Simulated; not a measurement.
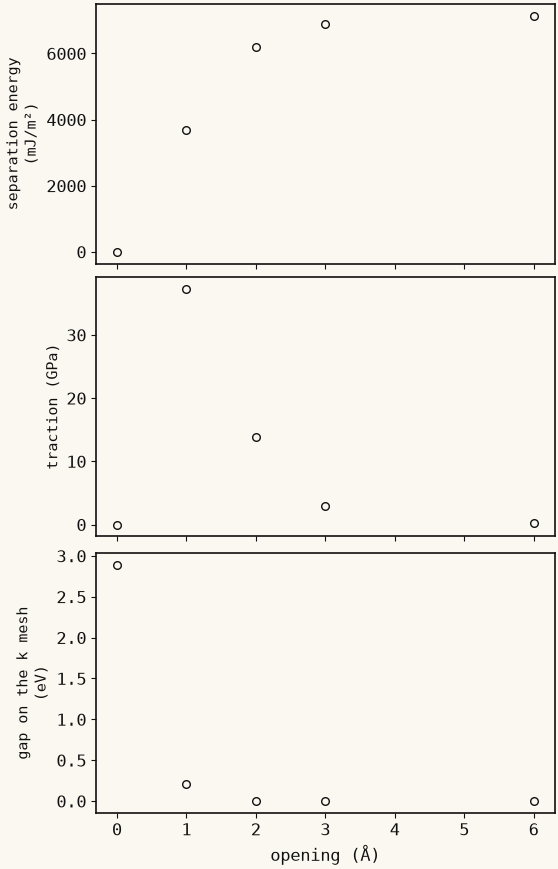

The plot gives the computed separation energy, traction and gap on the k mesh against opening for AlGa₃N₄, space group Pm (No. 6).

The given structure:
```yaml
crystal:
  lattice:
    - [0.00000, -3.16341, 0.00000]
    - [0.00369, 0.00000, -5.47699]
    - [10.27784, 0.00000, 0.00003]
  atoms:
    - { symbol: Al, position: [0.50000, 0.33270, 0.84564] }
    - { symbol: Al, position: [0.50000, 0.33270, 0.34564] }
    - { symbol: Ga, position: [0.50000, 0.66494, 0.09494] }
    - { symbol: Ga, position: [0.50000, 0.66494, 0.59494] }
    - { symbol: Ga, position: [0.00000, 0.16854, 0.09498] }
    - { symbol: Ga, position: [0.00000, 0.16854, 0.59498] }
    - { symbol: Ga, position: [0.00000, 0.83381, 0.34528] }
    - { symbol: Ga, position: [0.00000, 0.83381, 0.84528] }
    - { symbol: N, position: [0.50000, 0.65940, 0.90506] }
    - { symbol: N, position: [0.50000, 0.65940, 0.40506] }
    - { symbol: N, position: [0.00000, 0.17407, 0.90402] }
    - { symbol: N, position: [0.00000, 0.17407, 0.40402] }
    - { symbol: N, position: [0.00000, 0.83381, 0.15547] }
    - { symbol: N, position: [0.00000, 0.83381, 0.65547] }
    - { symbol: N, position: [0.50000, 0.33273, 0.16123] }
    - { symbol: N, position: [0.50000, 0.33273, 0.66123] }
```

How it was computed, with an electronic-structure code: rigid opening of a crystal across a plane by lengthening cell vector c along the normal, one cut a cell, unrelaxed, by plane-wave density functional theory with PAW datasets, free energies less that of the undisturbed cell; scalar-relativistic. Level: r2SCAN, no spin polarisation.

```tsv
setting	value
wave cutoff	500 eV
k mesh	7×4×3
occupations	Gaussian
smearing width	0.05 eV
k shift	(0, 0, 0) (mesh steps)
start	relaxed
height of the cut	0 (fraction of cell vector c)
```

The point at opening 0.5 Å is left out of the plot. What does the calculation give there?

```json
{"opening (Å)": "0.5", "separation energy (mJ/m²)": "1588.1", "traction (GPa)": "44.38", "gap on the k mesh (eV)": "1.631"}
```

Keep in mind: gap closes along the scan on a mesh chosen for the insulator; odd k mesh can miss points on the zone edge.

Run times: 6 of the runs behind this (r2SCAN single point; inputs of 16 atoms) took 74 s to 3.8 min of wall time each (median 2.1 min), on 2 threads of Intel Xeon at 2.5 GHz (Skylake/Cascade Lake). Launch command: `dft run input.yaml --threads 2 --pin off --max-ram 5120MiB --backend cpu --events-out ev --progress --plain --runs-dir out`. The hosts were shared, and the program was a development build.
